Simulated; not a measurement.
Consider ZrGa$_{3}$.

Space group I4/mmm; the calculation finds a residual pressure of about 2 GPa at this fixed cell.

```xyz
8
Lattice="3.9710 0.0000 0.0000 0.0000 3.9710 0.0000 0.0000 0.0000 8.7290" Properties=species:S:1:pos:R:3 pbc="T T T"
Zr    0.0000    0.0000    0.0000
Zr    1.9855    1.9855    4.3645
Ga    1.9855    1.9855    0.0000
Ga    0.0000    0.0000    4.3645
Ga    0.0000    1.9855    2.1822
Ga    1.9855    0.0000    6.5467
Ga    1.9855    0.0000    2.1822
Ga    0.0000    1.9855    6.5467
```

Computed with DFT PBE, scalar-relativistic, plane waves, PAW.

Q: Which states lie at the band edges, or at the Fermi level if it is a metal?

A: The calculation finds no gap at the Fermi level.
The states at the Fermi level: Zr 4d (60 %) and Ga 4p (35 %) by Löwdin projection on a minimal orbital set; in space Ga about 55 % and Zr about 45 %.

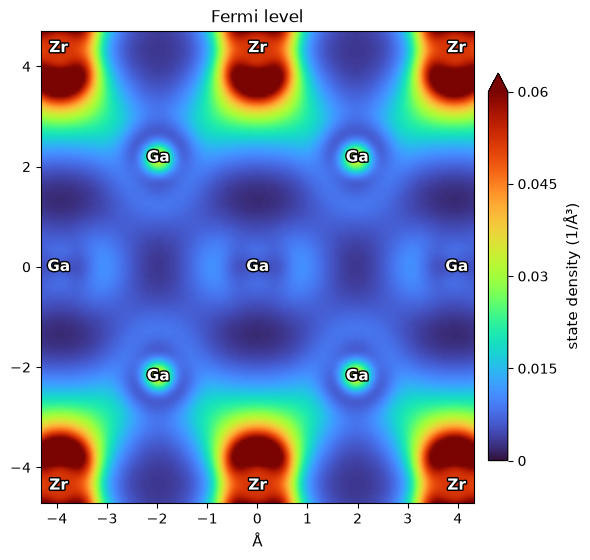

Computed densities of these states (window −0.25 to +0.25 eV about the Fermi level) on the (010) plane of the conventional cell.

In a PAW calculation such maps are meaningful between the atoms, not at the nuclei.

Run time: 21 s on 1 thread of Arm Neoverse N1 (shared host), peak memory 0.43 GiB.
